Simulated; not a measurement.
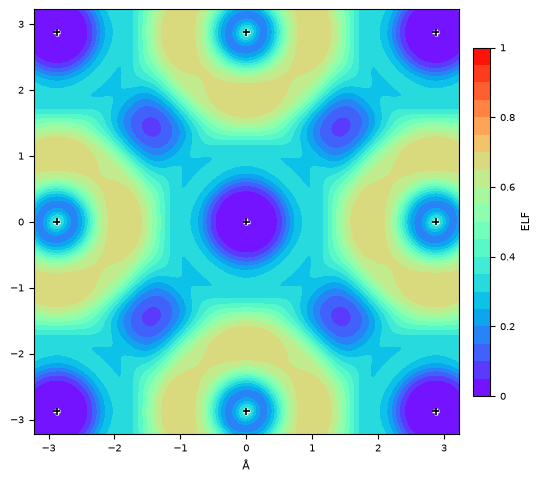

The electron localisation function on a plane through atoms (crosses mark nuclei in the plane).

Theory: DFT r2SCAN, scalar-relativistic, plane waves, PAW.

Candidates:
A. HfN, a = 3.16 Å, b = 3.16 Å, c = 5.45 Å, α = 90.00°, β = 90.00°, γ = 120.00°. Space group P6₃/mmc; a structure from a database of computed crystals, not necessarily the ambient phase; computed pressure about −4 GPa in this cell.
B. SnAs, a = 5.75 Å, b = 5.75 Å, c = 5.75 Å, α = 90.00°, β = 90.00°, γ = 90.00°. Space group Fm-3m; computed without spin polarisation.

> Which candidate gave the map?

Candidate B: SnAs on the (010) plane of the conventional cell, which holds Sn and As. Sn–As (2.87 Å): the ELF is about 0.55 at the midpoint.

Of two timed runs behind this, the shorter needed 8.2 s of wall time and the longer 1.8 min, on 1 to 4 threads of Arm Neoverse V2 or Intel Xeon Platinum 8375C (Ice Lake). Shared hosts; development build.
